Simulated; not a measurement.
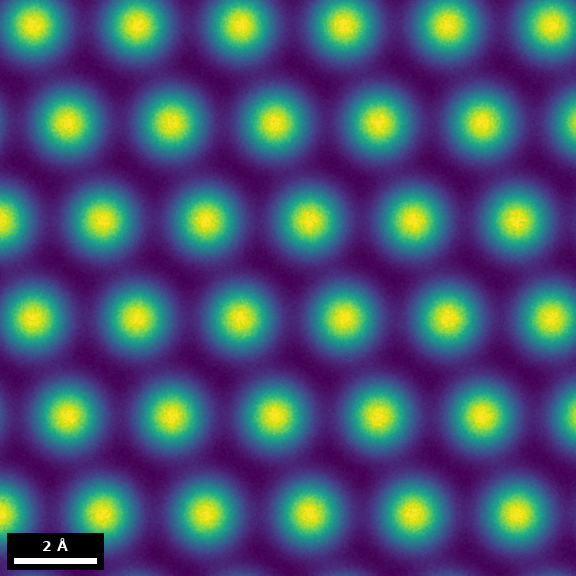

An image along [110] of one of the structures below (computed or model cells, partly hypothetical, each in its standard cell). The image is simulated as a sum over atoms of Z^1.8, blurred by a 1.30 Å probe (no channelling). The probe carries 15 % of its weight in a tail 2.5 times as wide. Shot noise was added.

A. Ti
Space group P6_3/mmc (No. 194). a = 2.934 Å, b = 2.934 Å, c = 9.388 Å, α = 90.00°, β = 90.00°, γ = 120.00°
| atom | site | symmetry | x | y | z |
| --- | --- | --- | --- | --- | --- |
| Ti | 2a | -3m. | 0.0000 | 0.0000 | 0.0000 |
| Ti | 2c | -6m2 | 0.3333 | 0.6667 | 0.2500 |

B. Ti
Space group P6_3/mmc (No. 194). a = 2.864 Å, b = 2.864 Å, c = 4.540 Å, α = 90.00°, β = 90.00°, γ = 120.00°
| atom | site | symmetry | x | y | z |
| --- | --- | --- | --- | --- | --- |
| Ti | 2c | -6m2 | 0.3333 | 0.6667 | 0.2500 |

C. Ti
Space group Fm-3m (No. 225). a = 4.113 Å, b = 4.113 Å, c = 4.113 Å, α = 90.00°, β = 90.00°, γ = 90.00°
| atom | site | symmetry | x | y | z |
| --- | --- | --- | --- | --- | --- |
| Ti | 4a | m-3m | 0.0000 | 0.0000 | 0.0000 |

D. C
Space group P6_3/mmc (No. 194). a = 2.503 Å, b = 2.503 Å, c = 4.169 Å, α = 90.00°, β = 90.00°, γ = 120.00°
| atom | site | symmetry | x | y | z |
| --- | --- | --- | --- | --- | --- |
| C | 4f | 3m. | 0.3333 | 0.6667 | 0.0627 |

Q: Which of them gives this image?

C, Ti. Along [110] the projected cells are A 2.54 × 9.39 Å, 90°; B 2.48 × 4.54 Å, 90°; C 2.52 × 2.52 Å, 109°; D 2.17 × 4.17 Å, 90°. The image repeats as C does.

Structure C: the geometry relaxed with the program, DFT, r2SCAN, plane waves (500 eV) with PAW, scalar-relativistic; the starting structure was generated, so it need not be a known form of this composition.

Timing: 4 timed runs behind this took 4.2 to 17 s of wall time each, on 1 to 4 threads of Intel Xeon Platinum 8259CL (Skylake/Cascade Lake), where recorded. Of these: r2SCAN relaxation, 17 s on one thread. Launch command of the longest: `dft run input.yaml --threads 1 --pin off --max-ram 3584MiB --backend cpu --events-out ev --progress --plain --runs-dir out`. Some hosts were shared, and the program was a development build.
